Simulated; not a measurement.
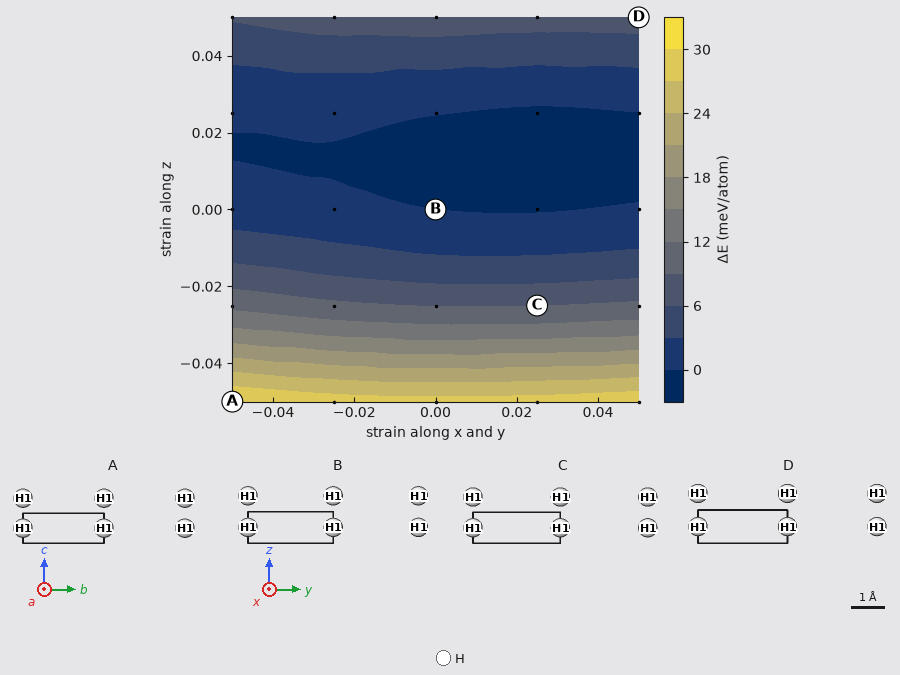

Energy scan for solid H (P4/mmm), in which the cell is strained equally along x and y and separately along z, with the atoms kept at their fractional coordinates. x, y and z are the Cartesian axes of the input. The map is interpolated between the computed points (dots). The lettered frames are marked on it. Style: ball-and-stick. Shown: the cell of the calculation, repeated 1 × 1 × 1 with one cell outlined, repeated 2 × 2 × 2 with one cell outlined, along the a axis.

All numbers below come from DFT LDA, scalar-relativistic, plane waves, PAW. Set-up: plane-wave cutoff 420 eV; k-point mesh 10 × 10 × 26; occupations gaussian; smearing width 0.05 eV; no spin polarisation. Energies (free energies at the smearing named) are counted from the cell as listed in its source, which wasn't relaxed.

> What does the map show?

In pairs of (strain along x and y; strain along z): the lowest computed point lies at (0.025, 0.025) (−0.3 meV/atom), the highest at (−0.050, −0.050) (30.1 meV/atom).  Over the ranges scanned the energy rises more along the second axis, the strain along z. The pressure runs from −3.5 GPa at (−0.050, 0.050) to 9.0 GPa at (−0.050, −0.050). The frames lie at A (−0.050, −0.050): 30.1 meV/atom, B (0.000, 0.000): 0.0 meV/atom, C (0.025, −0.025): 8.9 meV/atom, D (0.050, 0.050): 7.3 meV/atom.

Cost: 25 of the runs behind this (LDA single point) needed 0.52 to 1.1 s of wall time each (median 0.6 s), on one thread (processor not recorded). Launch command: `dft run input.yaml --threads 1 --pin off --max-ram 1228MiB --backend cpu --events-out ev --progress --plain --runs-dir out`. The program was a development build.
